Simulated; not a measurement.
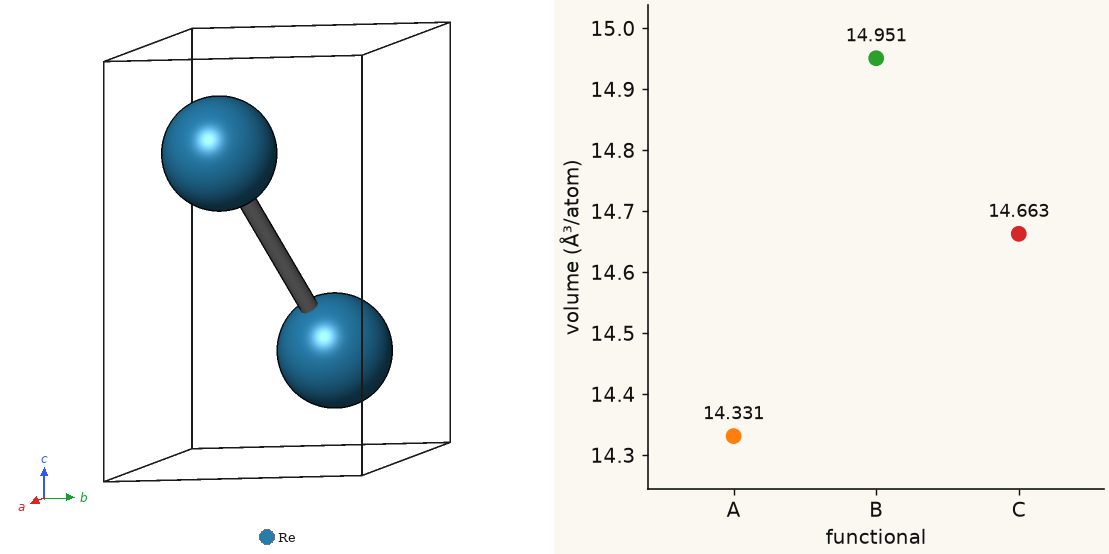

The plot gives the computed volume by functional for Re, space group P6_3/mmc (No. 194). The labels are replaced by letters. In alphabetical order the cases are: LDA; PBE; PBE+D3(BJ). The conventional cell is drawn beside the plot.

The cell holds 2 atoms.

Computed with an electronic-structure code: volume and cell lengths of one structure relaxed by several density functionals; plane waves with PAW datasets, Γ-centred k mesh. All runs: no spin polarisation.

| setting | value |
| --- | --- |
| occupations | Gaussian |
| smearing width | 0.1 eV |

The space group named is that of the starting cell.

Which letter stands for which functional?

A: LDA (14.3 Å³/atom); B: PBE (15.0 Å³/atom); C: PBE+D3(BJ) (14.7 Å³/atom).

Timing: 3 of the runs behind this (inputs of 2 atoms) took 33 to 40 s of wall time each, on one thread of Arm Neoverse V1 or Arm Neoverse V2. The hosts were shared, so the times are rough. The program was a development build.
